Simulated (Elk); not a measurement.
Given this structure:

```
Al N
1.0
     2.83927    0.00000    0.00000
    -1.41964    2.45888    0.00000
     0.00000    0.00000    6.64643
Al N
3 3
Cartesian
  0.0000 0.0000 0.0000
  1.4196 0.8196 2.2155
  0.0000 1.6393 4.4310
  0.0000 1.6393 1.1077
  1.4196 2.4589 3.3232
  1.4196 0.8196 5.5387
```

Question: Give a crystallographic description of this input.

Answer: The structure is one of AlN. It is rhombohedral (trigonal R), space group R-3m (No. 166). One cell contains 3 Al, 3 N, 6 atoms in all. About every Al there are six N in an octahedral arrangement at 1.98 Å. Each N has six Al in an octahedral arrangement at 1.98 Å. The bonds build a three-dimensional framework.

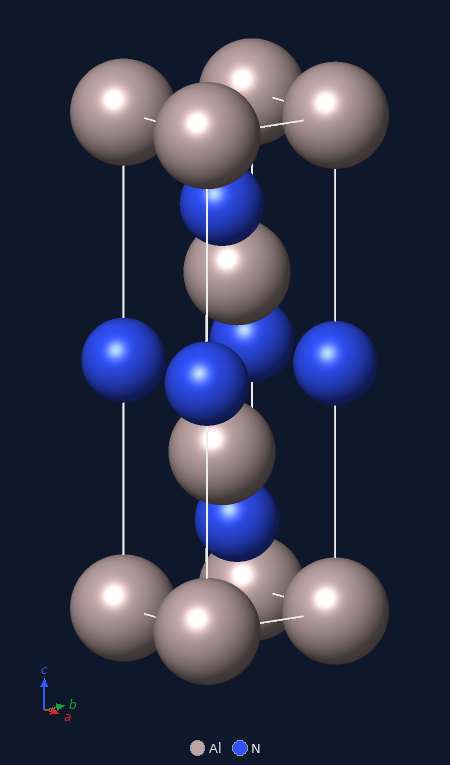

An orthographic spheres-only view of the structure, slightly off an axis. Lines trace the edges of the conventional unit cell.

The cell started as a structure as deposited in the Crystallography Open Database. The cell was then strained or its atoms displaced on purpose. A calculation with Elk used it as input.

Time and hardware: the Elk run behind this (2 atoms in its input) needed 67 s of wall time on one thread of Arm Neoverse N1. The command was `OMP_NUM_THREADS=1 elk`. The host was shared with other jobs, which can slow a run.
